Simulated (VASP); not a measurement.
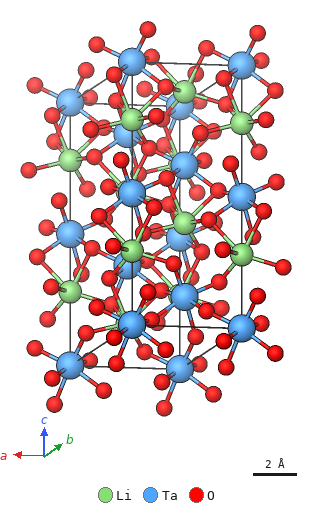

A crystal of LiTaO₃ (set up in R3c), before the relaxation. Style: ball-and-stick. Shown: the conventional cell (3 times the calculation's cell), from a free direction. Lengths and directions refer to the drawn axes.

The run lets cell and atoms move.

All numbers below come from VASP 6.6.1, Kohn-Sham DFT of a periodic cell, PBE, VASP PAW PBE potentials, soft.

Input
```
SYSTEM = LiTaO3
  PREC = Accurate
  ENCUT = 300
  EDIFF = 1E-6
  ISMEAR = 0
  SIGMA = 0.03
  LREAL = .False.
  LASPH = .True.
  NELM = 80
  ALGO = Normal
  ISIF = 3
  LWAVE = .False.
  LCHARG = .False.
  GGA = PE
  IBRION = 2
  NSW = 90
  EDIFFG = -0.01
```

Launched with:
```bash
cat potpaw_PBE.64/Li_sv/POTCAR potpaw_PBE.64/Ta_pv/POTCAR potpaw_PBE.64/O_s/POTCAR > POTCAR
mpirun -np 4 vasp_std > vasp.out
```

The structure:
```xyz
10
Lattice="2.5770 1.4878 4.5943 -2.5770 1.4878 4.5943 0.0000 -2.9757 4.5943" Properties=species:S:1:pos:R:3 pbc="T T T"
Li    0.0000    0.0000    3.8703
Li    0.0000    0.0000   10.7618
Ta    0.0000    0.0000    0.0124
Ta    0.0000    0.0000    6.9039
O    -0.6299   -1.4430    5.5564
O     1.5647    0.1760    5.5564
O    -0.9348    1.2670    5.5564
O    -1.6422   -0.2208    7.8536
O     0.6299    1.5326    7.8536
O     1.0123   -1.3118    7.8536
```

Q: Where does the relaxation end?

A: The largest moves relative to the cell, 0.027 Å, are those of Li atoms. By element the largest moves are Li 0.027 Å, Ta 0.017 Å, O 0.005 Å. The drawn cell changes as follows: a = b 5.154 → 5.173 Å (+0.4 %), c 13.783 → 13.809 Å (+0.2 %); the volume changes by +0.9 %. Among the contacts that change: Li–O 2.041 → 2.060 Å, Li–O 2.307 → 2.289 Å, O–Ta 1.910 → 1.924 Å, O–Ta 2.072 → 2.067 Å. The space group stays R3c (No. 161). The energy falls by 1.4 meV per atom in 11 geometry steps. Largest force component: 0.26 eV/Å at the start, 0.0087 eV/Å at the end. Pressure: 2.41 GPa at the start and 0.01 GPa at the end. At step 1 the optimiser overshot: the energy rose above the start, and later steps came back.

Timing: the PBE cell relaxation behind this (10 atoms in its input) took 31 s of wall time on 4 MPI ranks of Intel Xeon Platinum 8259CL (Skylake/Cascade Lake). The host was shared with other jobs.
